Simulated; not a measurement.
# Single-point calculation of GaN

The run: single-point calculation of GaN (Cm, 2 atoms in the cell). Method and program: DFT r2SCAN, scalar-relativistic, plane waves, PAW, no spin polarisation.

The structure derives from a Materials Project entry. It belongs to a series of runs on one base structure; here: atom 1 (Ga) moved by (-0.150, +0.000) A along [1 1 0] and z. Figures and captions count atoms from 1; the log counts them from 0 in places.

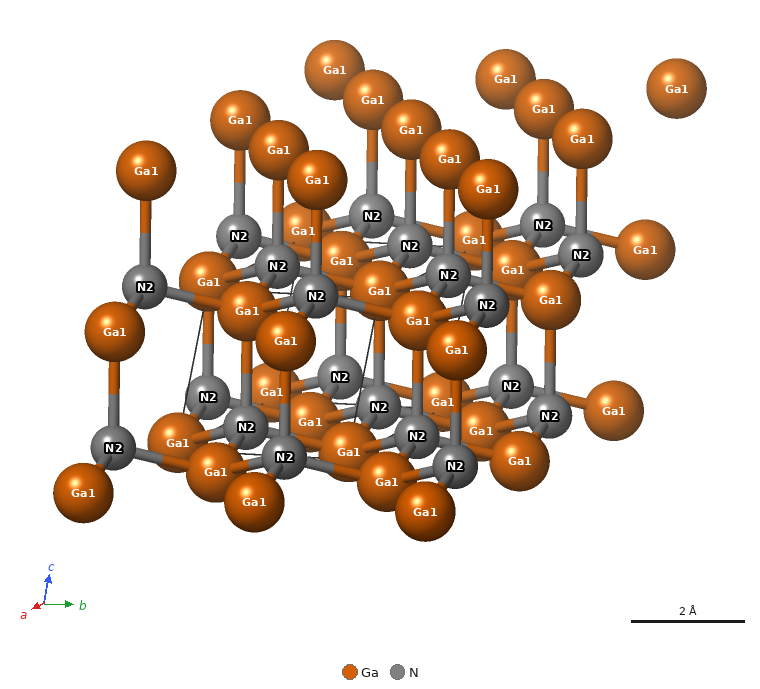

The input geometry (ball-and-stick view of the cell 2 times as large as that of the calculation, set on its symmetry axes, repeated 2 × 2 × 2, seen slightly off an axis; atoms are numbered from 1 in the order of the input). An atom can appear more than once, as a periodic image. Near neighbours in the periodic cell (some may lie outside the picture): Ga has 4 N at 1.83 to 2.08 Å; N has 4 Ga at 1.83 to 2.08 Å.

Input:
```yaml
crystal:
  lattice:
    - [0.0, 2.2535006075, 2.2535006075]
    - [2.2535006075, 0.0, 2.2535006075]
    - [2.2535006075, 2.2535006075, 0.0]
  atoms:
    - { symbol: Ga, position: [0.0, 0.0, -0.0470672237] }
    - { symbol: "N", position: [0.75, 0.75, 0.75] }
basis:
  ecutwfc: 500
kpoints:
  mp_grid: { grid: [10, 10, 10] }
hamiltonian:
  xc: r2scan
scf:
  occupations: { method: gaussian, width: 0.05 }
output:
  forces: true
  stress: true
  eigenvalues: true
  write_density: true
  write_potential: true
  elf: true
  volumetric_format: npy
```

Machine: 1 thread of Intel Xeon @ 2.50GHz (Skylake/Cascade Lake), 189 GiB of memory available, shared host.

Launch command:
```bash
dft run input.yaml --threads 1 --pin off --max-ram 2560MiB --backend cpu --events-out ev --progress --plain --runs-dir out
```

Output:
```
Engine: dft, x86_64-unknown-linux-gnu
Pseudopotentials: kind: paw
Pseudopotential: Ga, paw, valence charge 13, recommended cutoff 500 eV (meta_gga), Ga.paw
Pseudopotential: N, paw, valence charge 5, recommended cutoff 500 eV (meta_gga), N.paw
Functional definition: r2SCAN
  parameter k0 = 0.174
  parameter k1 = 0.065
  parameter a1 = 4.9479
  exchange = r2scan_x(k0 = k0, k1 = k1, a1 = a1)
  correlation = r2scan_c
Crystal: 2 atoms, lattice volume = 22.888 Å³
Basis set: ecut = 500 eV, 561 PW (Γ), exchange–correlation on 96×96×96 points (64 copies of the dense FFT grid, shifted against one another)
Bands: 13, of which v1, the nominal top of the filled ones, is band 9 counted from 1 (8 counted from 0)
Symmetry: 2 space group operations
Space group: Cm (ITA 8), of the structure as read, at distance tolerance 2.8e-5 Å
k-points: 282 of 1000 (time reversal used)
Non-local potential: Ga, projectors of the file, l = 0: 2, l = 1: 2, l = 2: 3, l = 3: 1
Non-local potential: N, projectors of the file, l = 0: 2, l = 1: 2, l = 2: 1
PAW form: soft (Blöchl's): semilocal exchange-correlation on the pseudo side does not see the compensation charge
PAW frozen core: Ga, regenerated for the run's functional (the file was generated under x = pbe(κ = 0.804, μ = 0.2195149727645171), c = pbe(β = 0.06672455060314922))
PAW frozen core: N, regenerated for the run's functional (the file was generated under x = pbe(κ = 0.804, μ = 0.2195149727645171), c = pbe(β = 0.06672455060314922))
PAW one-centre angular grid: Ga, 590 points (default); XC on 160 Gauss nodes
PAW one-centre angular grid: N, 302 points (default); XC on 160 Gauss nodes
Initial density: superposition of atomic densities (neutral atoms: chi_scale 0, normalization atom), corrected by the library's trained network
Initial wavefunctions: pseudopotential atomic-orbital guess
Functional: x = r2scan, c = r2scan; τ floored in thin density (d = 2e-4 eV/Å³)
SCF iter   1: F=—  HF=-4176.197583 eV  |F-HF|=—  |Δ(HF+E_count)|=         —  Δρ=1.24e-2  dr2=1.37e-2  dr2_τ=9.68e-2  ethr=1.77e-3  ⟨swp⟩=4.9  Hψ=18687  notcnv=0
preconditioner: auto → none  [insulator: Δε(μ)=1.862 eV  Ē_g=19.894 eV  σ=0.050 eV  W_gap=1.00  n_scr=8 (ndim 8)  ℏωp=32.9 eV  f_vac=0.001  D(μ)=0.00/eV (n_scr^D=0)  ε∞_Penn≈3.7]
SCF iter   2: F=—  HF=-4176.228445 eV  |F-HF|=—  |Δ(HF+E_count)|=   3.09e-2  Δρ=4.53e-3  dr2=2.84e-3  dr2_τ=1.01e-4  ethr=7.60e-5  ⟨swp⟩=2.0  Hψ=9588  notcnv=0
SCF iter   3: F=—  HF=-4176.228532 eV  |F-HF|=—  |Δ(HF+E_count)|=   8.77e-5  Δρ=3.13e-3  dr2=7.31e-4  dr2_τ=5.97e-5  ethr=1.58e-5  ⟨swp⟩=2.0  Hψ=7012  notcnv=0
SCF iter   4: F=—  HF=-4176.228614 eV  |F-HF|=—  |Δ(HF+E_count)|=   8.21e-5  Δρ=7.52e-4  dr2=1.04e-4  dr2_τ=3.16e-5  ethr=4.06e-6  ⟨swp⟩=3.0  Hψ=6217  notcnv=0
SCF iter   5: F=—  HF=-4176.228603 eV  |F-HF|=—  |Δ(HF+E_count)|=   1.18e-5  Δρ=1.42e-4  dr2=4.43e-6  dr2_τ=2.45e-7  ethr=5.77e-7  ⟨swp⟩=2.1  Hψ=4745  notcnv=0
SCF iter   6: F=—  HF=-4176.228604 eV  |F-HF|=—  |Δ(HF+E_count)|=   9.61e-7  Δρ=9.56e-5  dr2=2.02e-6  dr2_τ=1.14e-7  ethr=2.46e-8  ⟨swp⟩=2.0  Hψ=5500  notcnv=0
SCF iter   7: F=—  HF=-4176.228603 eV  |F-HF|=—  |Δ(HF+E_count)|=   2.70e-7  Δρ=4.65e-5  dr2=4.84e-7  dr2_τ=5.44e-9  ethr=1.12e-8  ⟨swp⟩=1.0  Hψ=3666  notcnv=0
SCF iter   8: F=-4176.228603 eV  HF=-4176.228603 eV  |F-HF|=1.49e-8  |Δ(HF+E_count)|=   8.69e-8  Δρ=1.01e-5  dr2=2.39e-8  dr2_τ=2.14e-10  ethr=5.56e-10  ⟨swp⟩=5.9  Hψ=19693  notcnv=0
SCF 1 converged in 8 iterations: F = -4176.228603 eV  dr2 = 2.39e-8
  greatest PAW one-centre occupation: 0.995 electrons in one spin orbital (limit 2), on the Ga atom at site 0 (counted from 0), in its partial waves of l = 2
SCF converged after 8 iterations
Free energy (F): -4176.228603 eV
Harris-Foulkes:  -4176.228603 eV  (|F-HF|=1.49e-8)
Internal energy: -4176.228603 eV  (E = F + TS)
E sigma→0 (E₀):  -4176.228603 eV
Fermi energy:    10.557199 eV
--- Per-component energies (eV) ---
  E_band       = -16.981683
  E_kinetic    = 247.093342
  E_local      = -1956.485353  (includes V_loc(G=0)·N_el)
  E_nonlocal   = 476.282090
  E_hartree    = 901.854861
  E_xc         = -121.781743
  E_vxc        = -143.652006  (∫ρ·V_xc dr)
  E_paw        = -2137.007475  (= ΣΔE_a)
  E_vpaw       = -451.785437  (= ΣTr[D̂ρ^β])
  E_aug_tail   = -0.000023  (compensation charges beyond the density's cutoff)
  E_vtau       = 7.857889  (kinetic-family band-sum trace: ∫τ·v_τ [+ j·A + Jᵃ·Aᵃ] dr)
  E_ewald      = -1585.501667
  E_core_change = -0.682634  (= ΣΔE_core)
  E_smearing   = -0.000000  (= −TS)
  E_closure    = -0.000000  (closes the sum)
  Σ components = -4176.228603   (vs F -4176.228603, Δ=0.00e0)
--- Forces (eV/Å), atoms counted from 1 ---
  atom   1  Ga     1.38230724     1.38230724     0.62668707
  atom   2  N     -1.38231407    -1.38231407    -0.62669213
  max |Σ_I F_I| component: 6.83e-6 eV/Å
--- Stress (GPa, compression-positive) ---
        0.612675       3.012550       6.361457
        3.012550       0.612675       6.361457
        6.361454       6.361454       2.276784
  P = ⅓ Tr σ = 1.1674 GPa (11.674 kbar)
--- Band table (eV; the first three rows and the last of 282) ---
  k-point 0: bands = ["-7.4346", "-4.5864", "-4.5501", "-4.4837", "-4.2222", "-4.2152", "9.0317", "9.4068", "9.6069", "11.5075", "20.3004", "20.3597", "20.7616"]
  k-point 1: bands = ["-7.3343", "-4.5794", "-4.5397", "-4.4316", "-4.2232", "-4.2158", "8.4680", "8.9618", "9.3222", "12.3843", "19.7510", "20.4443", "20.9404"]
  k-point 2: bands = ["-7.0796", "-4.5572", "-4.5161", "-4.2495", "-4.2218", "-4.2133", "6.6439", "8.7043", "9.1134", "13.4960", "18.9371", "20.4878", "21.1737"]
  k-point 281: bands = ["-6.4136", "-4.4359", "-4.4276", "-4.1643", "-4.1520", "-3.0093", "1.8337", "8.1370", "8.6058", "14.7540", "18.8203", "20.1590", "21.0348"]
```

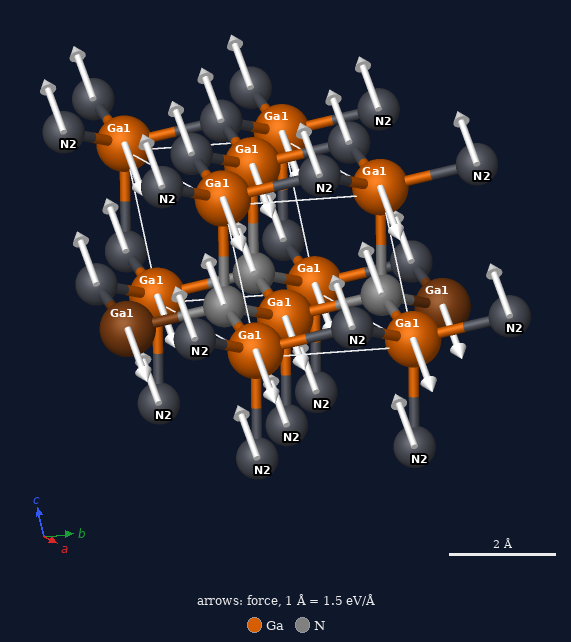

Forces on the atoms as white arrows (ball-and-stick view of the cell 2 times as large as that of the calculation, set on its symmetry axes, seen slightly off an axis; neighbours outside the cell are drawn fainter; atoms are numbered from 1 in the order of the input). The largest act on N2 (2.05 eV/Å); Ga1 (2.05 eV/Å). The geometry is not a stationary point of this energy.

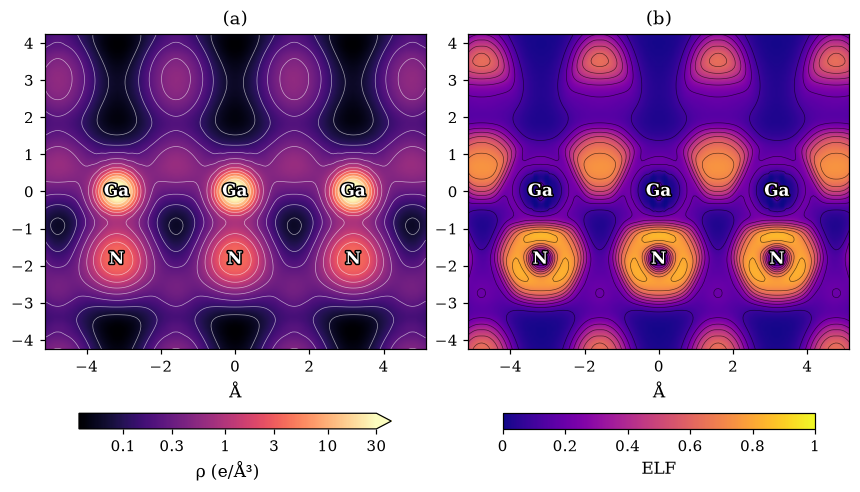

(a) valence electron density; (b) ELF on the (101) plane of the conventional cell. Atoms in the plane: Ga and N. Ga–N (1.83 Å): the density is about 0.93 e/Å³ at the midpoint; the ELF is about 0.50 at the midpoint. Away from the nuclei the density in this plane falls to 0.04 e/Å³ at its lowest. The plotted fields are those of the smooth pseudo-waves, so they aren't physical inside the PAW spheres.

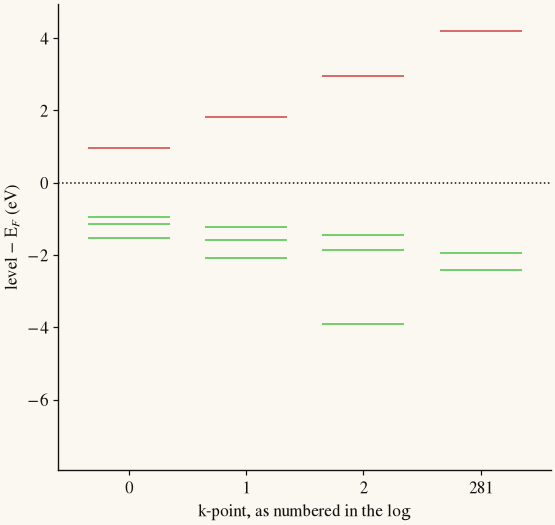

Kohn–Sham levels near the Fermi level (dotted) at the few k-points that the log prints; levels within 0.02 eV of each other stand side by side. Among these points the highest filled and lowest empty levels are 1.90 eV apart, which is the gap on the mesh.

Key numbers:

| quantity | value |
| --- | --- |
| outcome | converged |
| space group (tolerance 0.01 Å) | Cm (8) |
| electrons treated | 18 |
| free energy | −4176.2286 eV |
| Fermi energy | 10.557 eV |
| gap on the k-point mesh | 1.90 eV |
| pressure | 1.17 GPa |
| largest force (length of the vector) | 2.053 eV/Å |
| wall time | 39 s |
| peak memory | 0.48 GiB |
